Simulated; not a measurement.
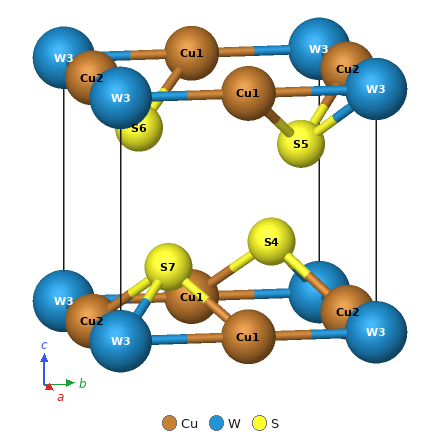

The system is Cu₂WS₄ (P-42m, No. 111; 7 atoms in the cell); the picture shows the reference structure. The energy is mapped over a free internal coordinate and the cell. Coordinates scanned: (1) shift of S4 along [-1 1 0] of the conventional cell, Cartesian (−0.71 0.71 0), its symmetry partners moved as symmetry demands (measured in the relaxed cell); (2) volume per atom at fixed shape. Nothing is relaxed (all other coordinates fixed). The grid has 9 × 9 points. Points are written as (first, second). Energies: meV/atom, counted from the lowest grid point. Computed with DFT PBE+D3(BJ), scalar-relativistic, plane waves, PAW. Settings: cutoff 520 eV, k-mesh 6×6×6, gaussian smearing 0.05 eV, no spin polarisation.

Its coordinates:

```xyz
7
Lattice="5.3792 0.0000 0.0000 0.0000 5.3792 0.0000 0.0000 0.0000 5.0661" Properties=species:S:1:pos:R:3 pbc="T T T"
Cu    0.0000    2.6896    0.0000
Cu    2.6896    0.0000    0.0000
W     0.0000    0.0000    0.0000
S     1.2933    4.0859    1.2993
S     4.0859    4.0859    3.7669
S     1.2933    1.2933    3.7669
S     4.0859    1.2933    1.2993
```

Range: shift of S4 along [-1 1 0] of the conventional cell, Cartesian (−0.71 0.71 0), its symmetry partners moved as symmetry demands (measured in the relaxed cell) from −0.269 to 0.269 Å; volume per atom at fixed shape from 19.27 to 22.62 Å³.

> What will the energy surface look like?

The lowest grid point is at (0.000 Å, 20.94 Å³). It is the only kind of minimum in the scanned range. The highest grid point, (0.269 Å, 19.27 Å³), lies 711 meV/atom above the lowest. The gap on the k-mesh is 1.2 eV at the lowest point and runs from 0.6 to 1.4 eV over the map.

| second ↓, first → | −0.269 | −0.202 | −0.135 | −0.067 | 0.000 | 0.067 | 0.135 | 0.202 | 0.269 |
| --- | --- | --- | --- | --- | --- | --- | --- | --- | --- |
| 22.62 | 376 | 261 | 162 | 85 | 36 | 21 | 48 | 126 | 267 |
| 22.20 | 341 | 229 | 135 | 63 | 21 | 14 | 51 | 142 | 297 |
| 21.78 | 308 | 200 | 110 | 45 | 10 | 12 | 60 | 163 | 332 |
| 21.36 | 277 | 173 | 89 | 30 | 3 | 14 | 73 | 190 | 375 |
| 20.94 | 250 | 150 | 71 | 19 | 0 | 22 | 93 | 223 | 424 |
| 20.52 | 226 | 131 | 58 | 13 | 3 | 35 | 118 | 263 | 482 |
| 20.10 | 206 | 116 | 49 | 12 | 11 | 54 | 151 | 312 | 548 |
| 19.68 | 191 | 106 | 46 | 17 | 26 | 81 | 192 | 369 | 625 |
| 19.27 | 180 | 101 | 48 | 28 | 48 | 116 | 241 | 436 | 711 |

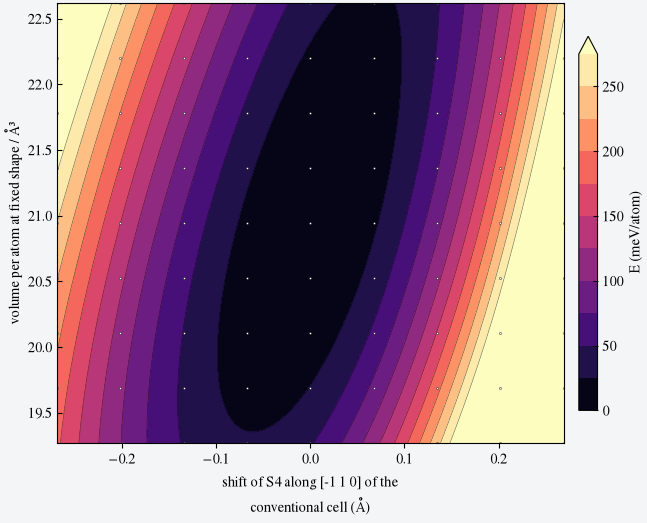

The picture shows filled contours, dots at the grid points, one colour for all values above the top of the scale. Between grid points the surface is interpolated.

Each point was launched as `dft run input.yaml --threads 4 --pin off --max-ram 8192MiB --backend cpu --events-out ev --progress --plain --runs-dir out`. Time for the 81 points that were run: 11 min on 4 threads of Arm Neoverse V2, with other jobs on the host.
